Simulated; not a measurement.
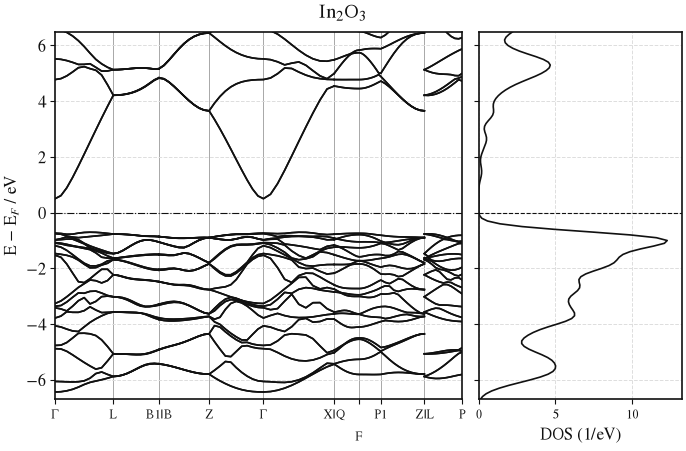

Band structure and density of states. Energies are counted from the Fermi level. The DOS curve is built from the levels of the k mesh with Gaussians 0.55 eV wide, which also blur the band edges; ripples of that width can come from the mesh.

Question: Which Bravais lattice do the labels of the path belong to?

Answer: A rhombohedral lattice: the path Γ–L–B1|B–Z–Γ–X|Q–F–P1–Z|L–P runs through the special points of its Brillouin zone.

Structure: corundum-type In2O3, space group R-3c, 10 atoms in the primitive cell; a = 5.487 Å, c = 14.510 Å (hexagonal axes).

Level of theory: PBEsol, built-in PAW, spin-orbit coupling, no magnetisation, 6×6×6 k mesh, 420 eV cutoff, Fermi-Dirac smearing of 0.05 eV.

Question: Is there a gap? Give its size, its kind and where the band edges lie.

Answer: A semiconductor. The gap along this path is 1.20 eV, from the valence-band top between Γ and L to the conduction-band bottom at Γ; the smallest direct gap, at Γ, is only slightly larger at 1.24 eV. At Γ the top valence band lies only 0.03 eV lower.

Question: What are the direct gaps at P1, L and P?

Answer: The direct gaps are 5.53 eV at P1, 4.98 eV at L and 5.53 eV at P.

Question: How much do the top valence band and the lowest conduction band disperse along the path?

Answer: The top valence band spans 0.2 eV and the lowest conduction band 4.3 eV; the flat valence band points to heavy, poorly mobile holes.

The PAW data sets were made with another functional. LDA, GGA and most meta-GGA functionals understate gaps. The usual form of In2O3 is bixbyite. In reduced coordinates of the cell that was run, L is (0.5, 0, 0), B1 is (0.5, 0.238, −0.238), B is (0.762, 0.5, 0.238), Z is (0.5, 0.5, 0.5), X is (0.369, 0, −0.369), Q is (0.631, 0.369, 0), F is (0.5, 0.5, 0), P1 is (0.631, 0.631, 0.238) and P is (0.762, 0.369, 0.369).

Timing: the PBEsol band structure with spin-orbit coupling behind this (10 atoms in its input) took 2.4 min of wall time on 4 threads of Arm Neoverse V2, with a peak memory of 1.9 GiB. The command was `dft run input.yaml --threads 4 --pin off --max-ram 11264MiB --backend cpu --events-out ev --progress --plain --runs-dir out`. The host was shared, so the time is rough. The program was a development build.
